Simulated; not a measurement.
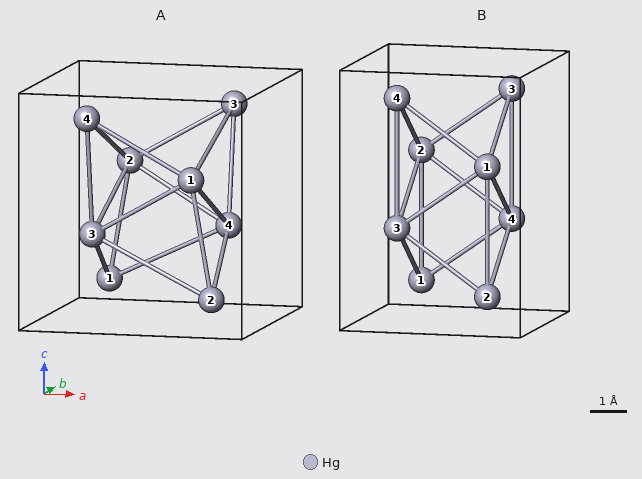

Two geometries of a crystal of Hg (set up in I-42d), drawn at one scale. One is the start of a relaxation, the other its converged end. The picture is a ball-and-stick view of the conventional cell (2 times the calculation's cell), seen slightly off an axis. Lengths and directions refer to the drawn axes.

Theory: DFT PBE+D3(BJ), scalar-relativistic, plane waves, PAW. (plane-wave cutoff 420 eV; k-point mesh 8 × 8 × 8; occupations gaussian; smearing width 0.01 eV; no spin polarisation; cell and atoms relaxed; force threshold 0.005 eV/Å; at most 80 steps)

Question: Which geometry has the lower energy?

Answer: Structure B is the relaxed one. The largest moves relative to the cell, 0.24 Å, are those of Hg1, Hg2, Hg3 and Hg4. Hg2 goes along −a. The drawn cell changes as follows: a = b 6.454 → 5.222 Å (−19.1 %), c 6.689 → 7.336 Å (+9.7 %); the volume changes by −28.2 %. Some distances before and after: Hg1–Hg3 3.910 → 3.191 Å, Hg1–Hg2 3.396 → 3.668 Å, Hg1–Hg3 (another image) 3.388 → 3.191 Å. The space group (tolerance 0.01 Å) goes from I-42d (No. 122) to I4/mmm (No. 139). After 14 accepted moves (20 points after the start) the energy has fallen by 117 meV per atom. The largest force component goes from 0.0065 to under 0.0001 eV/Å. The pressure goes from −1.38 to 0.01 GPa. The line search rejected the trial steps at points 8, 12, 14, 16 of the run, counted from 0. The SCF was repeated twice at an unchanged geometry on a basis and grid sized afresh for the cell, which shifted the energy by 1.2 meV per atom at most.

Timing: the PBE+D3(BJ) cell relaxation behind this (4 atoms in its input) took 6.6 min of wall time on one thread of Intel Xeon Platinum 8559C (Emerald Rapids), with a peak memory of 0.7 GiB. The command was `dft run input.yaml --threads 1 --pin off --max-ram 2560MiB --backend cpu --events-out ev --progress --plain --runs-dir out`. The host was shared with other jobs. The program was a development build.
